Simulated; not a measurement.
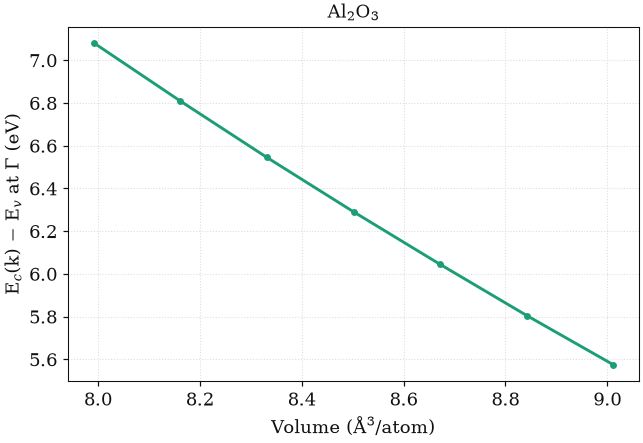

Lowest conduction level at Γ, counted from the valence-band top at Γ.

System: corundum-type Al2O3, space group R-3c (No. 167), 10 atoms in the primitive cell. The cell is scaled at fixed shape and fractional positions. At 8.50 Å³/atom, a = 4.760 Å, c = 12.996 Å (hexagonal axes). Computed with an electronic-structure code: revPBE with D4 dispersion, built-in PAW, no spin polarisation, no spin-orbit coupling, 7×7×7 k mesh, 420 eV cutoff, Fermi-Dirac smearing of 0.05 eV.

Q: How does this level move from 7.99 Å³/atom to 9.01 Å³/atom?

A: Γ falls by 1.51 eV.

Q: What is the deformation potential dE/d ln V?

A: A straight line against ln V has a slope of −12.5 eV at Γ.

The values:
| volume | Γ (eV) |
| --- | --- |
| 7.99 Å³/atom | 7.08 |
| 8.16 Å³/atom | 6.81 |
| 8.33 Å³/atom | 6.54 |
| 8.50 Å³/atom | 6.29 |
| 8.67 Å³/atom | 6.04 |
| 8.84 Å³/atom | 5.80 |
| 9.01 Å³/atom | 5.57 |

The PAW data sets were made with another functional. LDA, GGA and most meta-GGA functionals understate gaps. A mesh with an odd division misses points of the zone boundary, where a smaller gap can lie.

Cost: 7 timed runs behind this (revPBE+D4 single point; inputs of 10 atoms) needed 3.1 to 3.8 s of wall time each (median 3.2 s), on 2 threads of Intel Xeon Platinum 8375C (Ice Lake). The hosts were shared, so the times are rough. The program was a development build.
